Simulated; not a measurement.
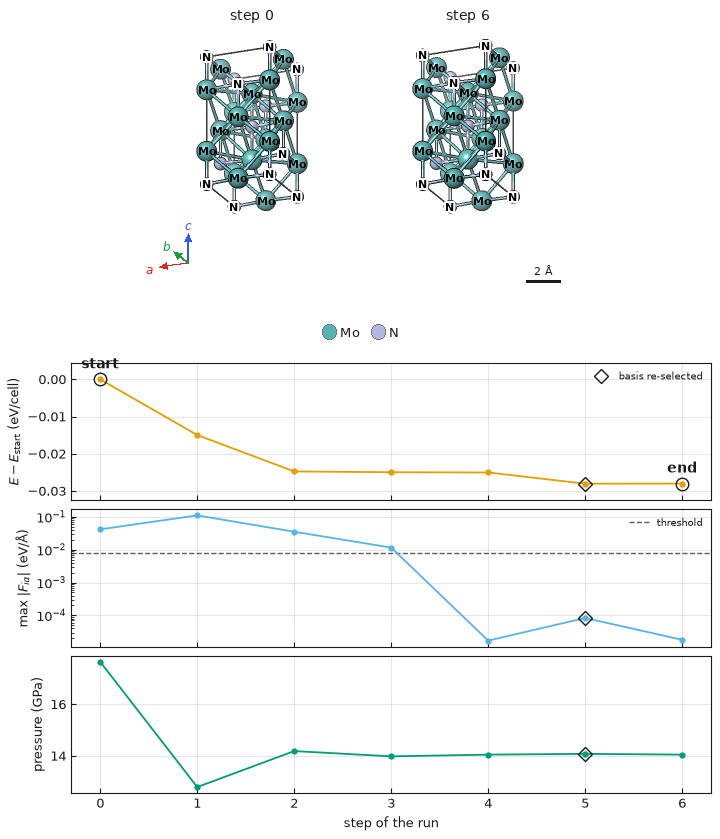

First and last geometry of a relaxation of crystalline Mo2N (set up in I4_1/amd), with the history of the run. The picture is a ball-and-stick view of the cell of the calculation, seen from a free direction.

Case: biaxial strain in the a-b plane of -3.0 %; c and atoms relaxed.

All numbers below come from DFT PBEsol, scalar-relativistic, plane waves, PAW.

Input file:
```yaml
crystal:
  lattice:
    - [4.0870528583, 0.0, 0.0]
    - [0.0, 4.0870528583, 0.0]
    - [0.0, 0.0, 8.098020818]
  atoms:
    - { symbol: Mo, position: [0.0, 0.0, 0.258624062] }
    - { symbol: Mo, position: [0.5, 0.0, 0.008624062] }
    - { symbol: Mo, position: [0.5, 0.0, 0.491375938] }
    - { symbol: Mo, position: [0.5, 0.5, 0.241375938] }
    - { symbol: Mo, position: [0.5, 0.5, 0.758624062] }
    - { symbol: Mo, position: [0.0, 0.5, 0.508624062] }
    - { symbol: Mo, position: [0.0, 0.5, 0.991375938] }
    - { symbol: Mo, position: [0.0, 0.0, 0.741375938] }
    - { symbol: "N", position: [0.0, 0.0, 0.0] }
    - { symbol: "N", position: [0.0, 0.5, 0.25] }
    - { symbol: "N", position: [0.5, 0.5, 0.5] }
    - { symbol: "N", position: [0.5, 0.0, 0.75] }
basis:
  ecutwfc: 420
kpoints:
  mp_grid: { grid: [8, 8, 6] }
hamiltonian:
  xc: pbesol
scf:
  occupations: { method: gaussian, width: 0.1 }
output:
  forces: true
  stress: true
  eigenvalues: true
  write_density: true
  write_potential: true
  elf: true
  volumetric_format: npy
relax:
  adjacent_minimum: "off"
  f_tol: 0.008
  max_steps: 40
  cell: { stress_tol: 0.015, fix: [a, b, gamma] }
```

Launched with:
```bash
dft run input.yaml --threads 1 --pin off --max-ram 2560MiB --backend cpu --events-out ev --progress --plain --runs-dir out
```

Question: What do the curves and the structures tell?

Answer: The run was cut off at its time limit before it had confirmed the relaxation, so the last structure need not be the relaxed one. Over 5 accepted moves (6 points after the start) the energy falls by 28.0 meV per cell of the calculation. Largest force component: 0.042 eV/Å at the start, under 0.0001 eV/Å at the end. The pressure goes from 17.65 to 14.05 GPa. At 1 point the geometry stayed and the basis and grid were re-selected for the new cell (energy shift of 3.0 meV per cell of the calculation at most each time). The largest moves relative to the cell, 0.011 Å, are those of 8 atoms (Mo1, Mo2, Mo3, Mo4 and others). Mo2 goes along −c. N stays in place. The volume changes by +1.1 %, with a = b unchanged at 4.087 Å, c 8.098 → 8.191 Å (+1.1 %). Some distances before and after: Mo1–Mo3 2.780 → 2.810 Å, Mo1–Mo2 2.877 → 2.893 Å, Mo1–N9 2.094 → 2.107 Å. The space group stays I4_1/amd (No. 141). Cost: 10 min on 1 thread of Arm Neoverse N1, on a shared host, peak memory 0.7 GiB.
